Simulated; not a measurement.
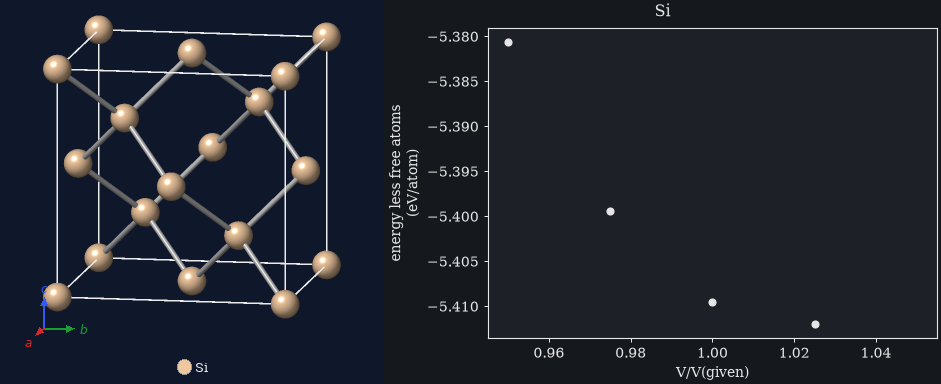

Plotted: energy less free atoms against V/V(given) for Si, space group Fd-3m (No. 227). The conventional cell is drawn beside the plot.

Cell as given: a = 3.840 Å, b = 3.840 Å, c = 3.840 Å, α = 60.00°, β = 60.00°, γ = 60.00°; 2 atoms.

Computed with an electronic-structure code: periodic Kohn-Sham DFT of a crystal at fixed atoms, scaled to the stated factor times the given cell, energy less spherical unpolarised free atoms. Level: PBE.

method all-electron LAPW; relativity scalar; k mesh 12×12×12; occupations Fermi–Dirac; smearing width 0.08 eV; basis error target 0.25 (meV/atom); nucleus Gaussian.

V(given) is 20.02 Å³/atom.

The point at V/V(given) 1.050 is left out of the plot. What does the calculation give there?

```
V/V(given)  energy less free atoms (eV/atom)
     1.050                           -5.4079
```

Timing: 5 timed runs behind this (inputs of 2 atoms) took 8 to 11 s of wall time each (median 8.7 s), on one thread (processor not recorded). The program was a development build.
